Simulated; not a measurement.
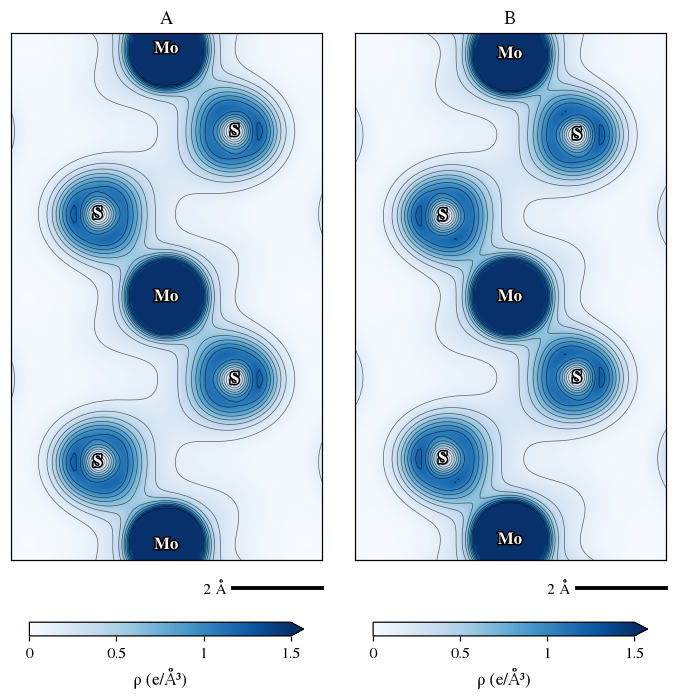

MoS2. The valence pseudo-density of two cells that differ in size, on the (110) plane of each (indices in the axes of the calculation cell), at one length scale and on one colour scale: A has 19.0 Å³ an atom and B 17.8.

Level of theory: Kohn-Sham DFT of a periodic cell, PBEsol, built-in PAW.

The density is the valence pseudo-density of a PAW calculation; it isn't the true density close to the nuclei.

The larger cell:

```cif
data_structure
_symmetry_space_group_name_H-M 'P 1'
_symmetry_Int_Tables_number 1
_cell_length_a 3.2275
_cell_length_b 3.2275
_cell_length_c 6.3125
_cell_angle_alpha 90.000
_cell_angle_beta 90.000
_cell_angle_gamma 120.000
_cell_volume 56.94
loop_
_atom_site_label
_atom_site_type_symbol
_atom_site_fract_x
_atom_site_fract_y
_atom_site_fract_z
_atom_site_occupancy
Mo1 Mo 0.00000 0.00000 0.50000 1
S1 S 0.66667 0.33333 0.74468 1
S2 S 0.33333 0.66667 0.25532 1
```

The smaller cell: a = 3.162 Å, b = 3.162 Å, c = 6.184 Å, α = 90.00°, β = 90.00°, γ = 120.00°.

What changes from the larger cell to the smaller?

From the larger cell to the smaller, the shortest Mo–S contact goes from 2.42 to 2.37 Å, and the density at its midpoint from 0.56 to 0.61 e/Å³; the pressure goes from −3.4 to 6 GPa.

Wall times with 3 atoms in the input: PBEsol single point, 5.2 s; PBEsol band structure, 21 s. They ran on one thread of Intel Xeon at 2.3 GHz. Launch command: `dft run input.yaml --threads 1 --pin off --max-ram 3584MiB --backend cpu --events-out ev --progress --plain --runs-dir out`. Each time covers all that its run computed. The hosts were shared, and the program was a development build.
